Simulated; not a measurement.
## FeGe: an electron-density study

Space group P6/mmm; the calculation finds a residual pressure of about −4 GPa at this fixed cell; spin-polarised. Net moment 4.1 μB in the 6-atom cell of the calculation; not all magnetic orders were tried. The cell comes from a database of computed structures, not from a measurement.

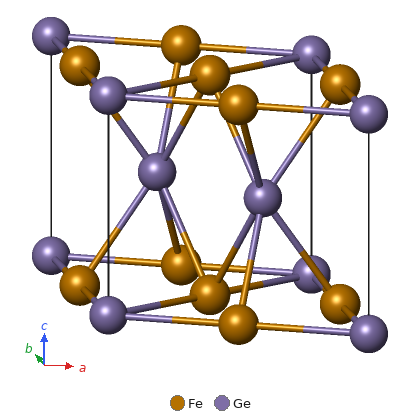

The conventional cell.

```
Fe Ge
1.0
     4.99760    0.00000    0.00000
    -2.49880    4.32805    0.00000
     0.00000    0.00000    4.11576
Fe Ge
3 3
Cartesian
  2.4988 0.0000 0.0000
  1.2494 2.1640 0.0000
  -1.2494 2.1640 0.0000
  0.0000 0.0000 0.0000
  0.0000 2.8854 2.0579
  2.4988 1.4427 2.0579
```

The calculation used an electronic-structure code, DFT PBE, scalar-relativistic, plane waves, PAW.

Core electrons are frozen (PAW), so the maps are meaningful between the atoms, not at the nuclei.

### 1. Bonding charge

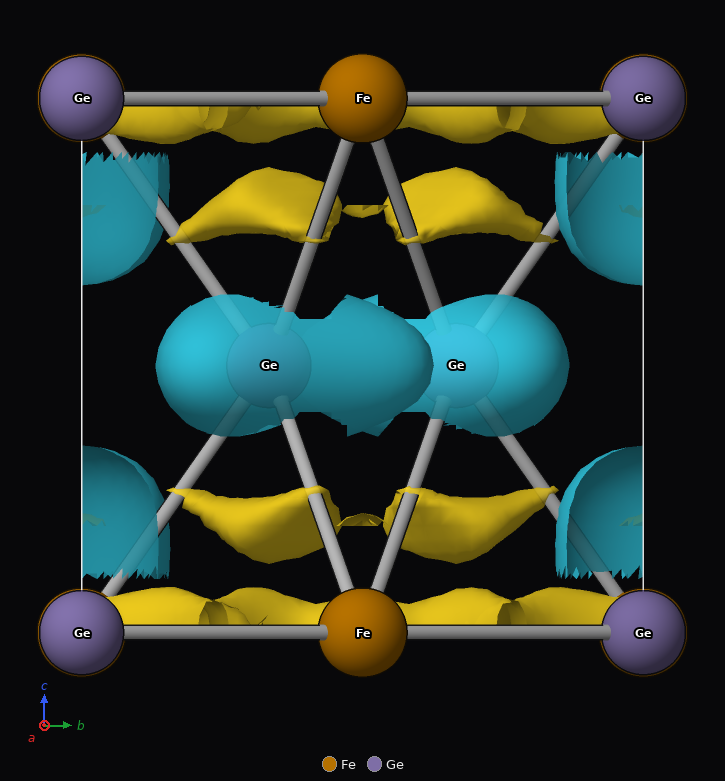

*Deformation density (self-consistent density less superposed neutral spherical atoms): yellow surfaces at +0.04 and cyan ones at −0.04 e/Å³, in the conventional cell seen along the a axis (the regions close to the nuclei are left out). Cores are masked to 0.9 Å (Fe) and 0.8 Å (Ge).*

Question: Read the map: where is density gained and where lost?

Answer: Fe–Fe (2.50 Å): Δρ is +0.04 e/Å³ at the midpoint.
Fe–Ge (2.50 Å): Δρ is +0.05 e/Å³ at the midpoint.
Ge–Ge (2.89 Å): Δρ is +0.03 e/Å³ at the midpoint.
Over the whole cell, outside the masked cores, the largest gain, 0.05 e/Å³, lies 1.2 Å from a germanium nucleus and 1.6 Å from an iron one, and the largest loss, 0.1 e/Å³, lies 0.9 Å from a germanium nucleus.
The rearranged charge, half the integral of |Δρ|, is about 0.20 e an atom.
Bader charges: Fe +0.03 and Ge −0.03 e. Among metals such charges hang on how the charge between the atoms is shared out.

### 2. States by energy

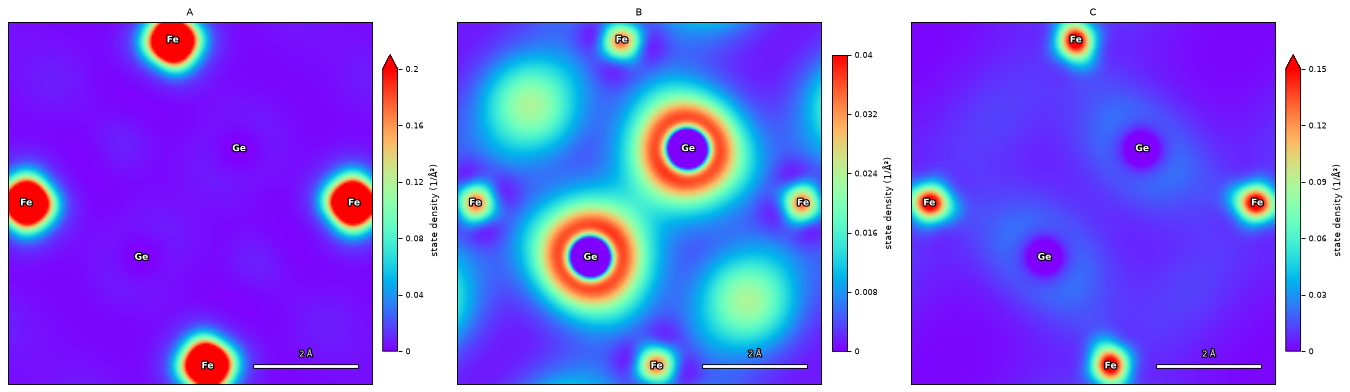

FeGe: densities of the states in three energy windows, on the (111) plane of the conventional cell.

Question: The windows, about the Fermi level, are −12.5 to −8.3 eV, −8.3 to −4.2 eV and 0.0 to +1.2 eV. Which panel shows which?

Answer: Panel A: 0.0 to +1.2 eV, the empty states just over the Fermi level, mainly Fe 3d (75 %) and Ge 4p (20 %).
Panel B: −12.5 to −8.3 eV, the lower third of the occupied valence band, mainly Ge 4s (65 %), Fe 4s (15 %) and Ge 4p (15 %).
Panel C: −8.3 to −4.2 eV, the middle third of the occupied valence band, mainly Ge 4p (45 %), Fe 3d (30 %) and Ge 4s (15 %).
The characters are Löwdin shares on a minimal set of atomic orbitals. At the bottom of an sp band the diffuse p orbitals of such a set take a share of s-like charge between the atoms, so the p share there is overstated.

### 3. Change of volume

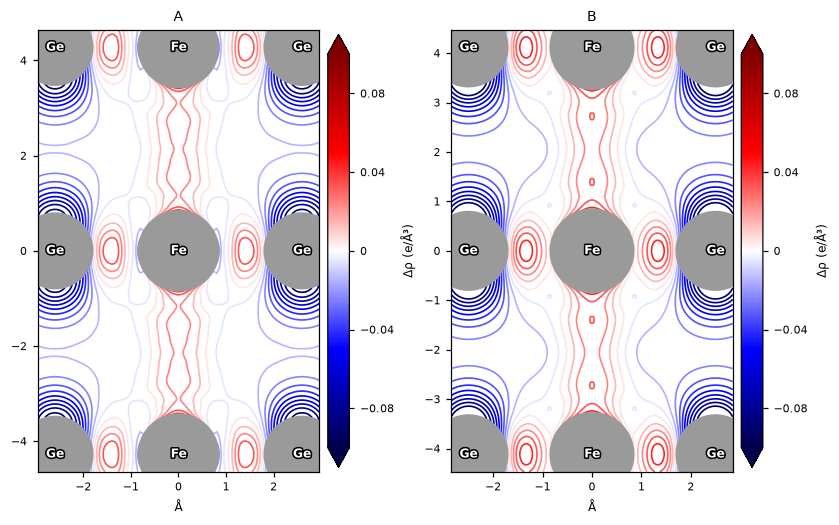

FeGe: deformation density on the (010) plane of the conventional cell at two volumes, with the same fractional coordinates and one colour scale. Grey discs cover the cores.

Question: Which panel is the larger cell, by how much, and what changes?

Answer: A is the larger cell: A has 112 % of the volume of B.
From B to A, Fe–Ge goes from 2.50 to 2.60 Å, and Δρ at its midpoint from +0.05 to +0.04 e/Å³.
The pressure is −4 GPa in B and −11 GPa in A.
The rearranged charge is 0.20 e an atom in B and 0.18 e in A.
The net moment is 4.10 μB a cell in B and 6.22 μB in A.

### 4. Moving an atom

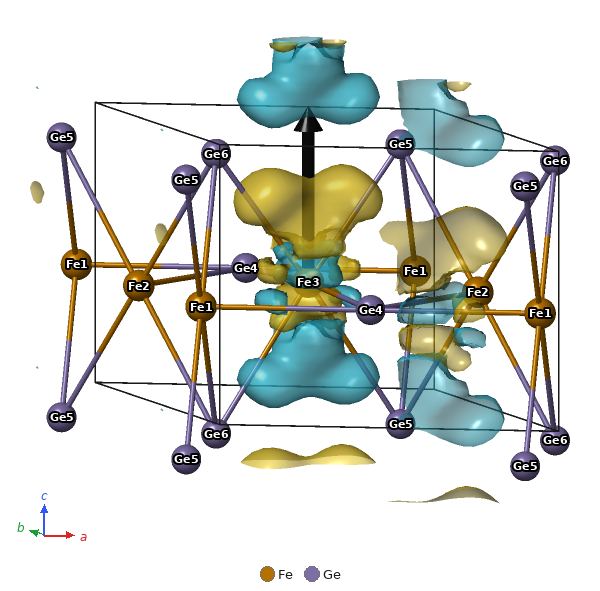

Fe3 was moved by 0.10 Å along [0 0 1] in the axes of the cell drawn (arrow, not to scale). Change of the density less the rigid motion of the neutral atom's own density: yellow surfaces at +0.01 and cyan ones at −0.01 e/Å³, in the cell of the calculation (origin moved) seen slightly off an axis.

Question: Describe the electronic response.

Answer: About 0.11 e is rearranged in the cell. Outside the cores the largest gain, 0.019 e/Å³, lies 1.1 Å from a germanium nucleus and 1.4 Å from an iron one, and the largest loss lies at the edge of the masked core of Fe.

Question: What restoring force does the calculation give for this move?

Answer: The force on it changes by 0.71 eV/Å along the move, against it: a stiffness of about 7.1 eV/Å² for this sublattice shift.

### 5. Putting it together

The two pressures give a mean stiffness −ΔP/Δln V of about 63 GPa over this range, with the atoms held at their fractional positions.

Timing: 4 timed runs behind this (inputs of 6 atoms) took 55 s to 6.1 min of wall time each, on 2 threads of Arm Neoverse N1. Launch command: `dft run input.yaml --threads 2 --pin off --max-ram 4096MiB --backend cpu --events-out ev --progress --plain --runs-dir out`. The hosts were shared with other jobs. The program was a development build.
